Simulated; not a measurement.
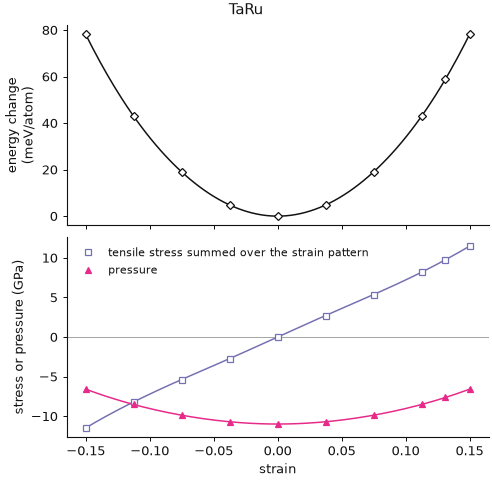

The picture above shows the energy change, tensile stress summed over the strain pattern and pressure against strain for TaRu, space group Pm-3m (No. 221).

Cell as given: a = 3.187 Å, b = 3.187 Å, c = 3.187 Å, α = 90.00°, β = 90.00°, γ = 90.00°; 2 atoms.

Computed with an electronic-structure code: homogeneous strain of a crystal along one Voigt pattern with engineering shear, fractional coordinates fixed, by plane-wave density functional theory with PAW datasets, free energies less that of the undisturbed cell, pressure positive in compression; scalar-relativistic. Level: PBEsol, no spin polarisation.

- wave cutoff: 420 eV
- k mesh: 16×16×16
- occupations: Gaussian
- smearing width: 0.15 eV
- k shift: (0, 0, 0) (mesh steps)
- start: as given
- strain pattern: (0, 0, 0, 0, 1, 0) (xx yy zz yz xz xy with engineering shear)

The points at strain −0.1125, −0.0375, 0.075 and 0.15 follow from computed ones by symmetry.

Tabulate the plotted points.

| strain | energy change (meV/atom) | tensile stress summed over the strain pattern (GPa) | pressure (GPa) |
| --- | --- | --- | --- |
| −0.1500 | 78.13 | −11.5 | −6.579 |
| −0.1125 | 42.95 | −8.2 | −8.515 |
| −0.0750 | 19.02 | −5.4 | −9.867 |
| −0.0375 | 4.80 | −2.7 | −10.696 |
| 0.0000 | 0.00 | 0.0 | −10.982 |
| 0.0375 | 4.80 | 2.7 | −10.696 |
| 0.0750 | 19.02 | 5.4 | −9.867 |
| 0.1125 | 42.95 | 8.2 | −8.515 |
| 0.1312 | 58.95 | 9.8 | −7.627 |
| 0.1500 | 78.13 | 11.5 | −6.579 |

Caveats: reference crystal is not relaxed.

Timing: 6 of the runs behind this (PBEsol single point; inputs of 2 atoms) needed 6.8 to 19 s of wall time each (median 15 s), on one thread of Arm Neoverse V1 (where recorded). Some hosts were shared with other jobs. The program was a development build.
